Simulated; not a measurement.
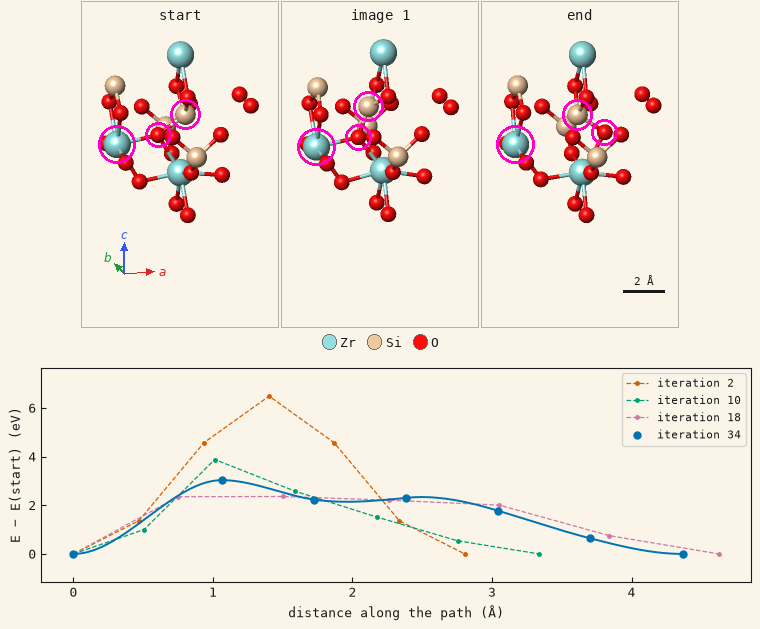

NEB run on ZrSiO₄ with an O vacancy (23 atoms in the cell). Images are numbered from 0 (start) to 6 (end). The plot follows the band through its iterations. Style: ball-and-stick. Shown: the atoms within 4.2 Å of the middle of the path, slightly off an axis. The atoms that move most are ringed. Bonds to atoms that aren't drawn are left out.

Method: DFT PBEsol, scalar-relativistic, plane waves, PAW. Set-up: plane-wave cutoff 420 eV; k-point mesh 2 × 2 × 2; Gaussian smearing 0.02 eV; 5 movable images; climbing image; force threshold 0.03 eV/Å; iteration limit 80; spring constant 10.0 eV/Å²; starting path by straight interpolation.

**How did the profile develop, and is the result final?**

The run is converged, with reservations. The band converged in 34 iterations. The climbing image converged on the top of the path. A check of its curvatures found one unstable direction (−2.2 eV/Å²), as a transition state must have. The first iteration put the highest image at 32.64 eV. The barrier is about 3.03 eV in both directions, with image 1 at the top; the ends have the same energy.

Limits of the set-up: the k-point mesh may be coarse for a cell with partly filled bands; the periodic images lie only 6.0 Å apart, so the values are limited by the cell's size.

PAW datasets: the set soft_1.

The PBEsol path search behind this (23 atoms in its input) needed 22 min of wall time on 2 threads of Arm Neoverse V2, with a peak memory of 1.3 GiB. The command was `dft run input.yaml --threads 2 --pin off --max-ram 5120MiB --backend cpu --events-out ev --progress --plain --runs-dir out`. The host was shared with other jobs. The program was a development build.
